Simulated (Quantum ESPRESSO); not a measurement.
# Energy of PbO along an even scaling of the cell

System: PbO (P4/nmm, 4 atoms in the cell).
Method: Kohn-Sham DFT of a periodic cell, PBE, SSSP 1.3 efficiency PBE, no spin polarisation (Quantum ESPRESSO 7.5).

The 7 runs differ only in the geometry, by an even scaling of the cell at fixed fractional positions. The structure derives from an entry of the Crystallography Open Database.

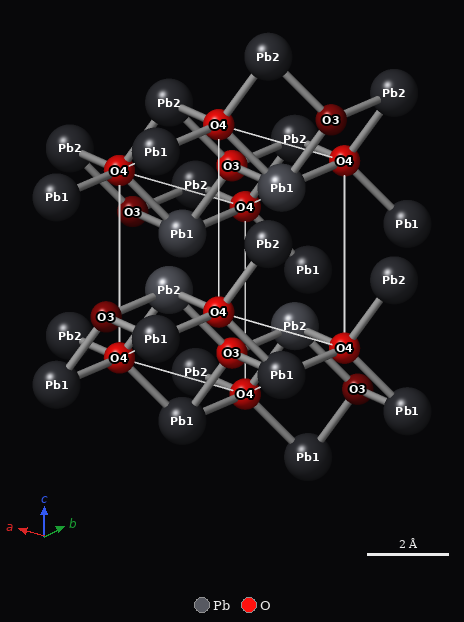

Figure 1. The structure of run 4 (ball-and-stick view of the cell of the calculation, seen at an oblique angle; neighbours outside the cell are drawn fainter; atoms are numbered from 1 in the order of the input).

## Input of run 4
```
&CONTROL
  calculation = 'scf'
  prefix = 'pwscf'
  outdir = './tmp'
  pseudo_dir = './pseudo'
  tprnfor = .true.
  tstress = .true.
  disk_io = 'nowf'
/
&SYSTEM
  ibrav = 0
  nat = 4
  ntyp = 2
  ecutwfc = 55
  ecutrho = 440
  nbnd = 28
  occupations = 'smearing'
  smearing = 'fd'
  degauss = 0.00367493
/
&ELECTRONS
  conv_thr = 8d-10
  electron_maxstep = 120
  mixing_beta = 0.5
/
ATOMIC_SPECIES
Pb   207.2000 Pb.pbe-dn-kjpaw_psl.0.2.2.UPF
O     15.9990 O.pbe-n-kjpaw_psl.0.1.UPF
CELL_PARAMETERS angstrom
   3.9900000000    0.0000000000    0.0000000000
   0.0000000000    3.9900000000    0.0000000000
   0.0000000000    0.0000000000    5.0100000000
ATOMIC_POSITIONS crystal
Pb     0.5000000000    0.0000000000    0.7600000000
Pb     0.0000000000    0.5000000000    0.2400000000
O      0.5000000000    0.5000000000    0.0000000000
O      0.0000000000    0.0000000000    0.0000000000
K_POINTS automatic
7 7 6 0 0 0
```

Command:
```bash
OMP_NUM_THREADS=1 pw.x -in pw.in > pw.out
```

Run 6 differs from it as follows:
```diff
-   3.9900000000    0.0000000000    0.0000000000
-   0.0000000000    3.9900000000    0.0000000000
-   0.0000000000    0.0000000000    5.0100000000
+   4.0425060212    0.0000000000    0.0000000000
+   0.0000000000    4.0425060212    0.0000000000
+   0.0000000000    0.0000000000    5.0759286131
```

## Results, with one run withheld

```csv
run,volume per atom (Å³),"free energy per atom, from the lowest run given (meV)",pressure (GPa),gap on the mesh (eV)
1,18.744,57.37,9.66,1.31
2,19.142,35.71,7.32,1.35
3,19.541,19.60,5.22,1.38
4,19.940,8.44,3.33,1.41
5,20.339,1.75,1.64,1.44
6,20.738,?,?,?
7,21.136,0.00,−1.25,1.49
```

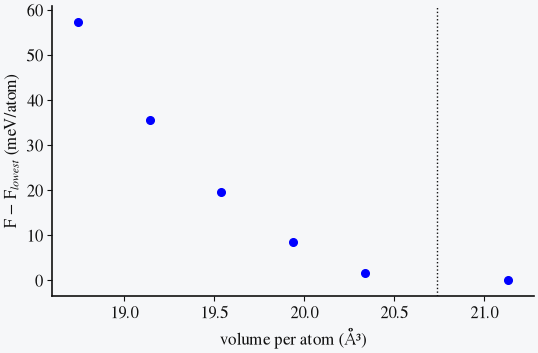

Figure 2. Free energy per atom of the runs given; the dotted line marks run 6.

Fit the runs given and predict run 6.

A cubic polynomial in V^(−2/3) (the Birch–Murnaghan form), fitted to the 6 runs given, misses them by at most 0.01 meV per atom. With x = V^(−2/3) − 0.13672 Å⁻², it reads F = 12.313 + 5793.1 x + 6.3682e+05 x² + 1.5253e+06 x³ (meV per atom). At run 6 it gives −0.92 meV per atom, and the run itself gives −0.92. The slope of the fit gives a pressure −dF/dV of 0.33 GPa there, and the run prints 0.12 GPa. The two needn't agree exactly: the fit is approximate, and the printed stress carries an error of its own. The fit has its minimum at 20.829 Å³ per atom, where V d²F/dV² gives 73.5 GPa. Cell shape and fractional positions are held, so this is the stiffness under even scaling; the relaxed bulk modulus wasn't computed and can be far lower in a crystal of layers, chains or molecules like this one. The gap on the mesh goes, without turning, from 1.31 eV in run 1 to 1.49 eV in run 7; run 6 has 1.47 eV. These are gaps of this functional on this mesh, which can miss the band edges; they aren't the measured gap.

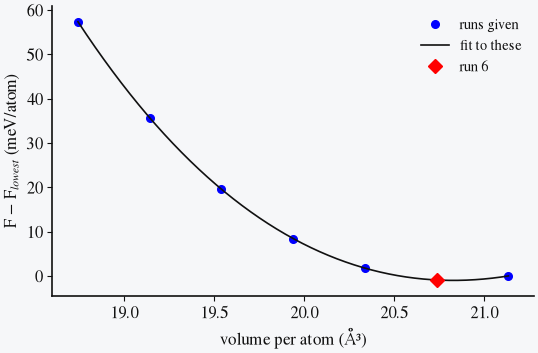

Figure 3. The fit and the withheld run.

## Some lines of the output (run 6)
```
[...]
     total energy              =   -1824.45192497 Ry
     total energy              =   -1824.46744930 Ry
     total energy              =   -1824.47200930 Ry
     total energy              =   -1824.47204953 Ry
     total energy              =   -1824.47212647 Ry
     total energy              =   -1824.47213391 Ry
     total energy              =   -1824.47213385 Ry
     total energy              =   -1824.47213398 Ry
     total energy              =   -1824.47213403 Ry
     the Fermi energy is     8.8343 ev
!    total energy              =   -1824.47213403 Ry
     The total energy is F=E-TS. E is the sum of the following terms:
     Computing stress (Cartesian axis) and pressure
          total   stress  (Ry/bohr**3)                   (kbar)     P=        1.16
```

Notes: Spin–orbit coupling is left out, which matters for Pb.

Timing: 7 timed runs behind this (PBE single point; inputs of 4 atoms) needed 84 s to 1.7 min of wall time each (median 88 s), on one thread of Arm Neoverse V2. The hosts were shared, so the times are rough.
